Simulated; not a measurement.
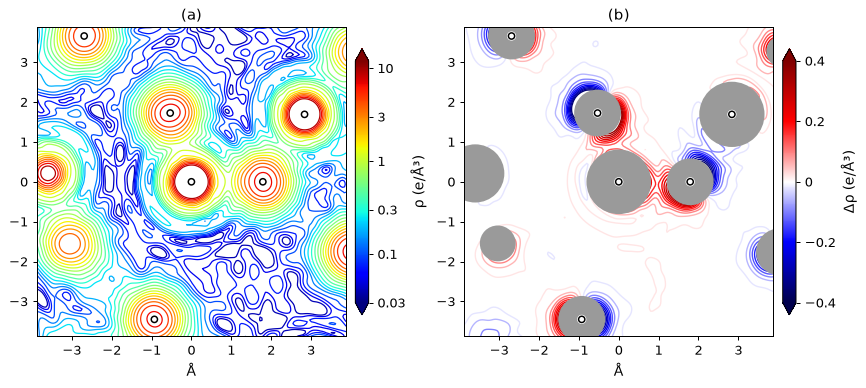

A point defect in Ga2O3, in a 40-site supercell (relaxed): (a) valence pseudo-density and (b) its difference from the perfect crystal, on a plane through the defect site (centre) and two of its neighbours; periodic copies of the defect may show near the edges. Circles mark nuclei; grey discs cover the cores in (b).

Host space group C2/m; k mesh 2×2×1, Gaussian smearing of 0.05 eV; spin-polarised. Periodic copies of the defect are only 6.1 Å apart, so its states may overlap. The defect started at one place with small seeded moments; other sites and spin states weren't tried.

Method: DFT PBE, scalar-relativistic, plane waves, PAW.

Which defect is it: a gallium vacancy, interstitial Li or Ge on a gallium site?

Answer. Ge on a gallium site: the site holds an atom whose density differs from that of its host twins. Counted by group (filled d shells left out), the cell holds 1 valence electron more than the perfect one, and no moment. The electron count is odd, yet no moment remains: both spins share partly filled bands (by smearing, or filled at some k-points only), which isn't shown to be the ground state.

Run times: 100 s (neutral defect) and 4.7 s (perfect supercell), on 4 threads of Intel(R) Xeon(R) 6975P-C (Granite Rapids) (shared host).
